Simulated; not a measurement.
## What a change does: single-point calculation on WSi₂

System: WSi₂ (3 atoms in the cell).
Method of the first run: DFT PBE, scalar-relativistic, plane waves, PAW, no spin polarisation.

The structure derives from an entry of the Crystallography Open Database. Text and figures count atoms from 1; the logs count them from 0 in places.

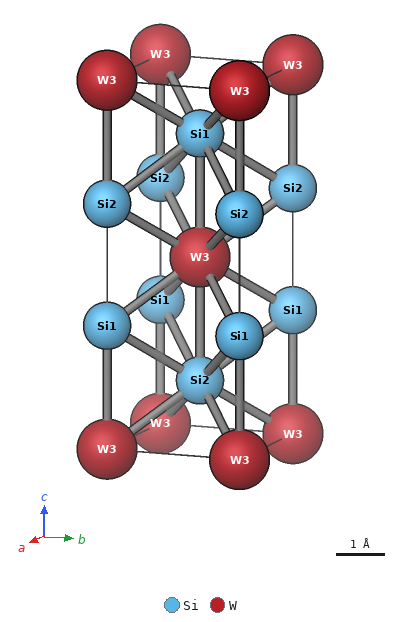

**Figure 1.** The structure as given in the input (ball-and-stick view of the cell 2 times as large as that of the calculation, set on its symmetry axes, seen slightly off an axis; atoms are numbered from 1 in the order of the input).

### Input, the first run
```yaml
crystal:
  lattice:
    - [-1.4934103325, 1.4934103325, 3.9334139095]
    - [1.4934103325, -1.4934103325, 3.9334139095]
    - [1.4934103325, 1.4934103325, -3.9334139095]
  atoms:
    - { symbol: Si, position: [0.3345744059, 0.3345744059, 0.0] }
    - { symbol: Si, position: [0.6654255941, 0.6654255941, 0.0] }
    - { symbol: W, position: [0.0, 0.0, 0.0] }
basis:
  ecutwfc: 420
kpoints:
  mp_grid: { grid: [20, 20, 20] }
hamiltonian:
  xc: pbe
scf:
  occupations: { method: gaussian, width: 0.15 }
output:
  forces: true
  stress: true
  eigenvalues: true
```

Command:
```bash
dft run input.yaml --threads 1 --pin off --max-ram 2560MiB --backend cpu --events-out ev --progress --plain --runs-dir out
```

Hardware: 1 thread of Intel Xeon (Granite Rapids), 32 GiB of memory available, shared host.

### Output, shortened to warnings, some set-up lines, iterations and results (the first run)
```
Basis set: ecut = 420 eV, 673 PW (Γ), FFT grids on a1+a3, a2+a3, a3, exchange–correlation on 40×40×60 points (8 copies of the dense FFT grid, shifted against one another)
Symmetry: 16 space group operations
k-points: 641 of 8000
Initial density: superposition of atomic densities (neutral atoms: chi_scale 0, normalization atom), corrected by the library's trained network
[...]
SCF iter   1: F=—  HF=-11656.512745 eV  |F-HF|=—  |Δ(HF+E_count)|=         —  Δρ=5.25e-3  dr2=7.91e-3  ethr=1.77e-3  ⟨swp⟩=5.0  Hψ=55196  notcnv=0
SCF iter   2: F=—  HF=-11656.511617 eV  |F-HF|=—  |Δ(HF+E_count)|=   1.13e-3  Δρ=3.10e-3  dr2=3.20e-3  ethr=3.60e-5  ⟨swp⟩=1.0  Hψ=14745  notcnv=0
SCF iter   3: F=—  HF=-11656.510827 eV  |F-HF|=—  |Δ(HF+E_count)|=   7.90e-4  Δρ=2.80e-4  dr2=1.77e-5  ethr=1.45e-5  ⟨swp⟩=2.0  Hψ=13322  notcnv=0
SCF iter   4: F=—  HF=-11656.510844 eV  |F-HF|=—  |Δ(HF+E_count)|=   1.70e-5  Δρ=9.73e-5  dr2=1.72e-6  ethr=8.06e-8  ⟨swp⟩=2.2  Hψ=14015  notcnv=0
SCF iter   5: F=—  HF=-11656.510844 eV  |F-HF|=—  |Δ(HF+E_count)|=   9.67e-9  Δρ=3.84e-5  dr2=3.27e-7  ethr=7.80e-9  ⟨swp⟩=1.0  Hψ=9601  notcnv=0
SCF iter   6: F=-11656.510844 eV  HF=-11656.510844 eV  |F-HF|=1.46e-8  |Δ(HF+E_count)|=   2.22e-8  Δρ=8.74e-6  dr2=2.60e-8  ethr=4.55e-10  ⟨swp⟩=4.7  Hψ=36037  notcnv=0
SCF 1 converged in 6 iterations: F = -11656.510844 eV  dr2 = 2.60e-8
SCF converged after 6 iterations
Free energy (F): -11656.510844 eV
Harris-Foulkes:  -11656.510844 eV  (|F-HF|=1.46e-8)
Internal energy: -11656.507171 eV  (E = F + TS)
E sigma→0 (E₀):  -11656.509008 eV
Entropy (-TS):   -0.003672 eV (-1.224 meV/atom)
Fermi energy:    19.819785 eV
--- Per-component energies (eV) ---
  E_band       = -21.730925
  E_kinetic    = 557.324878
  E_local      = -867.120461  (includes V_loc(G=0)·N_el)
  E_nonlocal   = 53.418193
  E_hartree    = 356.403643
  E_xc         = -387.758436
  E_vxc        = -346.225612  (∫ρ·V_xc dr)
  E_paw        = -9589.692002  (= ΣΔE_a)
  E_vpaw       = -131.938425  (= ΣTr[D̂ρ^β])
  E_aug_tail   = -0.000041  (compensation charges beyond the density's cutoff)
  E_ewald      = -1779.082946
  E_smearing   = -0.003672  (= −TS)
  E_closure    = -0.000000  (closes the sum)
  Σ components = -11656.510844   (vs F -11656.510844, Δ=0.00e0)
--- Forces (eV/Å), atoms counted from 1 ---
  atom   1  Si     0.00000000    -0.00000000    -0.63406987
  atom   2  Si    -0.00000000     0.00000000     0.63406987
  atom   3  W      0.00000000     0.00000000     0.00000000
  max |Σ_I F_I| component: 1.11e-16 eV/Å
--- Stress (GPa, compression-positive) ---
       58.864196       0.000000      -0.000000
        0.000000      58.864196       0.000000
       -0.000000       0.000000      24.341624
  P = ⅓ Tr σ = 47.3567 GPa (473.567 kbar)
```

For the second run the input was changed thus:
```diff
-  xc: pbe
+  xc: pbesol
```

What does this change do to the results?

The total energies belong to different methods, so their difference says nothing on which is more stable or more accurate. The pressure goes from 47.36 to 40.69 GPa. The largest force goes from 0.634 to 0.528 eV/Å. The functional changes from PBE to PBEsol. Along LDA, PBEsol, PBE and RPBE the binding weakens and the preferred volume grows, so the same cell is under more pressure with the later ones. The number of SCF iterations is the same.

### Output, shortened to warnings, some set-up lines, iterations and results (the second run)
```
Basis set: ecut = 420 eV, 673 PW (Γ), FFT grids on a1+a3, a2+a3, a3, exchange–correlation on 40×40×60 points (8 copies of the dense FFT grid, shifted against one another)
Symmetry: 16 space group operations
k-points: 641 of 8000
Initial density: superposition of atomic densities (neutral atoms: chi_scale 0, normalization atom), corrected by the library's trained network
[...]
SCF iter   1: F=—  HF=-11500.150994 eV  |F-HF|=—  |Δ(HF+E_count)|=         —  Δρ=5.63e-3  dr2=7.49e-3  ethr=1.77e-3  ⟨swp⟩=5.1  Hψ=55224  notcnv=0
SCF iter   2: F=—  HF=-11500.149479 eV  |F-HF|=—  |Δ(HF+E_count)|=   1.52e-3  Δρ=3.08e-3  dr2=2.33e-3  ethr=3.40e-5  ⟨swp⟩=1.0  Hψ=14747  notcnv=0
SCF iter   3: F=—  HF=-11500.148855 eV  |F-HF|=—  |Δ(HF+E_count)|=   6.23e-4  Δρ=4.90e-4  dr2=9.46e-5  ethr=1.06e-5  ⟨swp⟩=2.4  Hψ=13408  notcnv=0
SCF iter   4: F=—  HF=-11500.148835 eV  |F-HF|=—  |Δ(HF+E_count)|=   2.06e-5  Δρ=8.83e-5  dr2=1.51e-6  ethr=4.30e-7  ⟨swp⟩=2.0  Hψ=13530  notcnv=0
SCF iter   5: F=-11500.148834 eV  HF=-11500.148835 eV  |F-HF|=8.93e-9  |Δ(HF+E_count)|=   2.19e-7  Δρ=9.52e-6  dr2=2.43e-8  ethr=6.86e-9  ⟨swp⟩=2.6  Hψ=14494  notcnv=0
SCF iter   6: F=-11500.148834 eV  HF=-11500.148834 eV  |F-HF|=7.64e-11  |Δ(HF+E_count)|=   3.38e-9  Δρ=9.11e-7  dr2=1.95e-10  ethr=1.11e-10  ⟨swp⟩=2.1  Hψ=33717  notcnv=0
SCF 1 converged in 6 iterations: F = -11500.148834 eV  dr2 = 1.95e-10
SCF converged after 6 iterations
Free energy (F): -11500.148834 eV
Harris-Foulkes:  -11500.148834 eV  (|F-HF|=7.64e-11)
Internal energy: -11500.145163 eV  (E = F + TS)
E sigma→0 (E₀):  -11500.146999 eV
Entropy (-TS):   -0.003672 eV (-1.224 meV/atom)
Fermi energy:    19.695306 eV
--- Per-component energies (eV) ---
  E_band       = -24.030039
  E_kinetic    = 557.306702
  E_local      = -870.715966  (includes V_loc(G=0)·N_el)
  E_nonlocal   = 56.263849
  E_hartree    = 356.815346
  E_xc         = -385.407424
  E_vxc        = -346.383623  (∫ρ·V_xc dr)
  E_paw        = -9435.609592  (= ΣΔE_a)
  E_vpaw       = -134.131885  (= ΣTr[D̂ρ^β])
  E_aug_tail   = -0.000045  (compensation charges beyond the density's cutoff)
  E_ewald      = -1779.082946
  E_core_change = 0.284913  (= ΣΔE_core)
  E_smearing   = -0.003672  (= −TS)
  E_closure    = 0.000000  (closes the sum)
  Σ components = -11500.148834   (vs F -11500.148834, Δ=0.00e0)
--- Forces (eV/Å), atoms counted from 1 ---
  atom   1  Si     0.00000000    -0.00000000    -0.52823655
  atom   2  Si    -0.00000000     0.00000000     0.52823655
  atom   3  W      0.00000000     0.00000000    -0.00000000
  max |Σ_I F_I| component: 1.11e-16 eV/Å
--- Stress (GPa, compression-positive) ---
       52.096625       0.000000      -0.000000
        0.000000      52.096625       0.000000
       -0.000000       0.000000      17.879391
  P = ⅓ Tr σ = 40.6909 GPa (406.909 kbar)
```

### The two runs side by side

| quantity | the first run | the second run |
| --- | --- | --- |
| outcome | converged | converged |
| free energy per atom (eV) | −3885.5036 | −3833.3829 |
| energy per atom, smearing taken to zero (eV) | −3885.5030 | −3833.3823 |
| gap on the mesh (eV) | 0.00 | 0.00 |
| pressure (GPa) | 47.36 | 40.69 |
| largest force (eV/Å) | 0.634 | 0.528 |
| SCF iterations | 6 | 6 |
| irreducible k-points | 641 | 641 |
| plane waves at Γ | 673 | 673 |
| wall time (shared host) | 12 s | 9.1 s |

For both runs: Spin–orbit coupling is left out, which matters for W.
